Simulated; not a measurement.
What is the Fermi surface of LuP (space group Fm-3m, No. 225)?

Input file:

```yaml
crystal:
  lattice:
    - [0.0, 2.76185748, 2.76185748]
    - [2.76185748, 0.0, 2.76185748]
    - [2.76185748, 2.76185748, 0.0]
  atoms:
    - { symbol: Lu, position: [0.0, 0.0, 0.0] }
    - { symbol: P, position: [0.5, 0.5, 0.5] }
basis:
  ecutwfc: 420
kpoints:
  mp_grid: { grid: [12, 12, 12] }
hamiltonian:
  xc: pbesol
scf:
  occupations: { method: gaussian, width: 0.05 }
output:
  forces: true
  eigenvalues: true
  eigenstates:
    nscf_kmesh: { grid: [28, 28, 28] }
    top_band: c12
    de_dk: true
    localisation: true
  stress: true
checkpoint:
  write: ck
  compress: false
  write_wavefunctions: false
  write_every: 100000
magnetization:
  noncollinear: true
  spin_orbit: true
```

Launched as:

```sh
dft run input.yaml --threads 1 --pin off --max-ram 3072MiB --backend cpu --events-out ev --progress --plain --runs-dir out
```

These are results of DFT PBEsol, spin-orbit coupling, plane waves, PAW; levels and slopes on a dense k mesh at the converged density, not measurements. Non-magnetic. With an inversion centre and no moment every band is doubly degenerate; a pair is shown and named once. The levels come from a k mesh of 28×28×28 points. Unrelaxed database geometry (residual pressure −4 GPa). The cell comes from a database of computed structures, not from a measurement.

Four doubly degenerate bands cross the Fermi level; this is a three-dimensional metal. The density of states at the Fermi level is 0.23 states/eV per primitive cell. The intraband plasma frequency is 2.7 eV in all directions.

Band pair 25/26: one hole pocket centred at Γ (0.15 % of the zone); mean Fermi speed 10 × 10⁵ m/s; weight P (76 %) and Lu (24 %).
Band pair 27/28: one hole pocket centred at Γ (0.53 % of the zone); mean Fermi speed 6.4 × 10⁵ m/s; weight P (74 %) and Lu (26 %).
Band pair 29/30: one hole pocket centred at Γ (0.83 % of the zone).
Band pair 31/32: three electron pockets centred at X (each 0.51 % of the zone); mean Fermi speed 7.9 × 10⁵ m/s; weight Lu (52 %) and P (48 %).
A pocket cut by a face of the zone is counted once with the part on the opposite face.
Weights are shares of the states' density in the atoms' Voronoi cells.

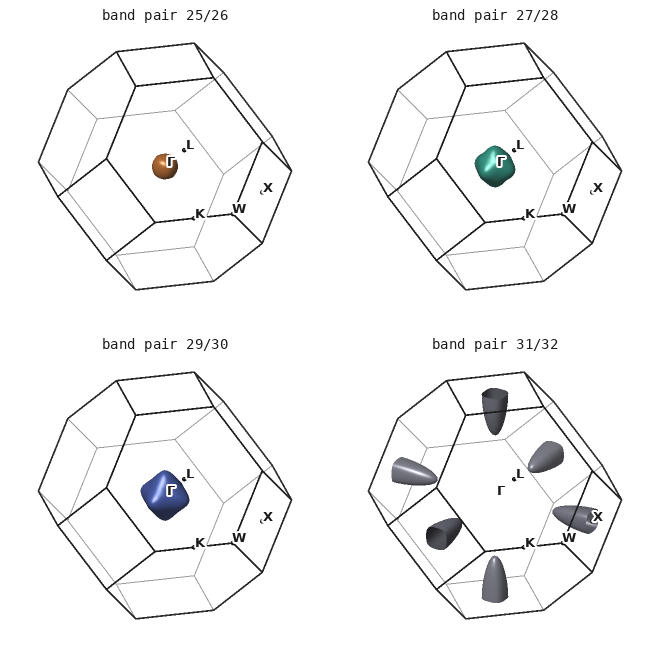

Each panel holds one band. The brighter face of a sheet looks towards empty states.

Necks and pockets thinner than about two mesh steps aren't resolved, so separate pockets may in truth be joined.

Time and hardware: the run behind this (2 atoms in its input) took 4.9 min of wall time on one thread of Arm Neoverse V1, with a peak memory of 1.1 GiB. The host was shared, so the time is rough. The program was a development build.
